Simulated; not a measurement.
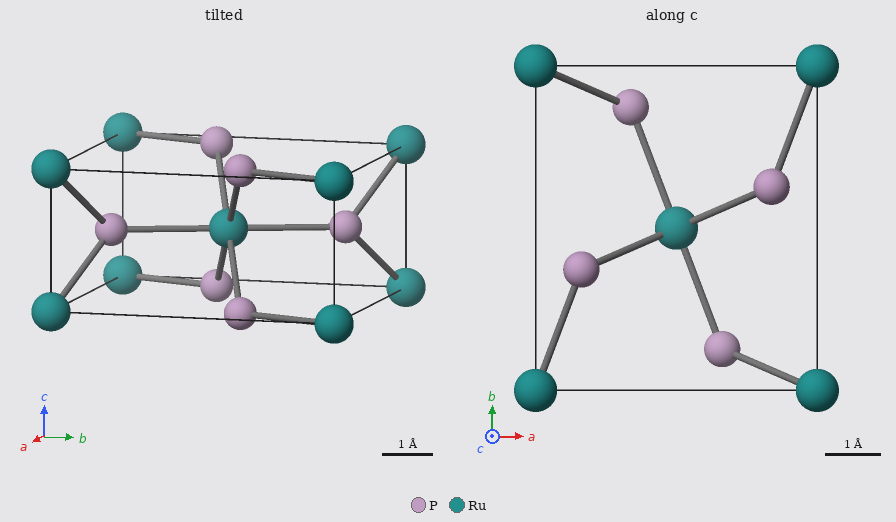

Drawn in the ball-and-stick manner and seen slightly off an axis and along the c axis. The frame is the conventional unit cell; atoms at its boundary are shown with their periodic copies.

Bonds shown: P–P up to 2.48 Å, P–Ru up to 2.97 Å (cut-off distances).

Q: Which compound is drawn?

A: P2Ru. The cell holds 4 P, 2 Ru, counting shared atoms by their share.

Q: State the lattice type.

A: Primitive orthorhombic.

Q: Describe the environment of the Ru atoms.

A: Six P in a distorted octahedral arrangement at about 2.4 Å. Not all metal-metal contacts are counted.

It goes back to a structure listed in the Materials Project. Earlier steps of the study may have refined or changed the cell and positions. The program was used for an electronic-structure calculation on it.

Time and hardware: a run of the PBE single point behind this (48 atoms in its input) needed 91 s (wall time) on 4 threads of Arm Neoverse N1, with a peak memory of 4 GiB. The host was shared, and the program was a development build.
